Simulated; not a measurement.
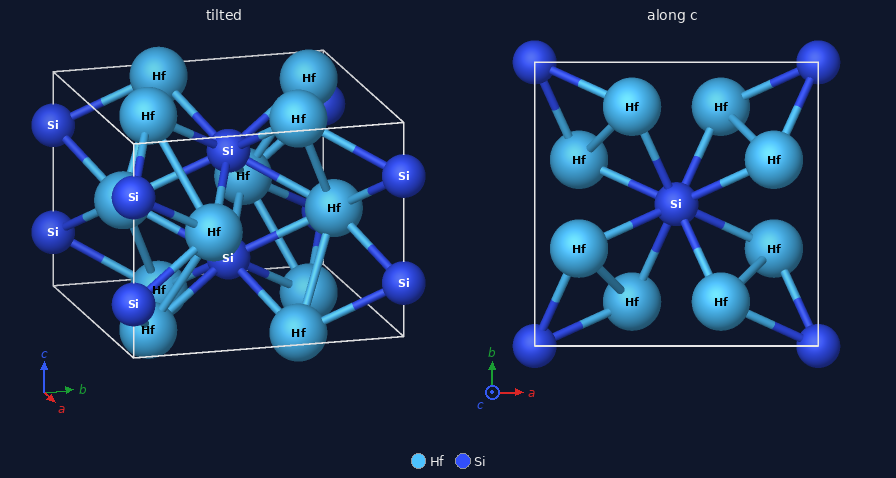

An orthographic ball-and-stick view of the structure, slightly off an axis and along the c axis. The parallelepiped is the conventional unit cell. Cell: a = 6.56 Å, b = 6.56 Å, c = 5.17 Å, α = 90.00°, β = 90.00°, γ = 90.00°.

The starting point was a structure listed in the Materials Project. Earlier steps of the study may have refined or changed the cell and positions. A calculation with the program used it as input.

### Give a description of the structure.

It has the composition Hf₂Si. Its lattice is body-centred tetragonal, its space group I4/mcm (No. 140). Cell content 8 Hf, 4 Si; Z = 4. Hf bonds to four Si and three Hf (about 2.8 Å to Si, 2.9 to 3.1 Å to Hf). Some metal-metal contacts may not be counted. The bonds build a three-dimensional framework.

Electronic-structure method: DFT r2SCAN, scalar-relativistic, plane waves, PAW. Parameters: a cutoff energy of 500 eV, k-points about 0.15 Å⁻¹ apart, Gaussian smearing of 0.1 eV, no spin polarisation.

### What does the calculation say: metal or gapped?

No gap: in this calculation bands cross the Fermi level.

### How charged are the atoms, by the Bader scheme?

Hf +0.84 e; Si -1.67 e.

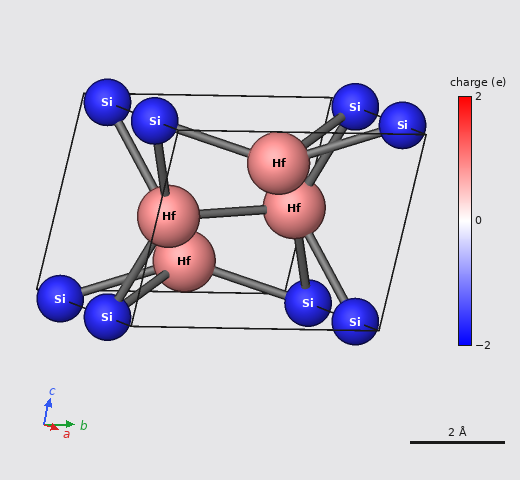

The atoms coloured by those charges. The run's cell of 6 atoms is drawn in a reduced setting, so axes and origin can differ from the first picture.

### Is the structure in equilibrium?

Yes. All forces vanish to within 0.01 eV/Å. The pressure is 0.0 GPa, close to zero.

A run of the r2SCAN single point behind this (6 atoms in its input) needed 9.6 min on one thread of Intel Xeon at 2.5 GHz (Skylake/Cascade Lake), with a peak memory of 1.9 GiB. Launch command: `dft run input.yaml --threads 1 --pin off --max-ram 2560MiB --backend cpu --events-out ev --progress --plain --runs-dir out`. The host was shared, and the program was a development build.
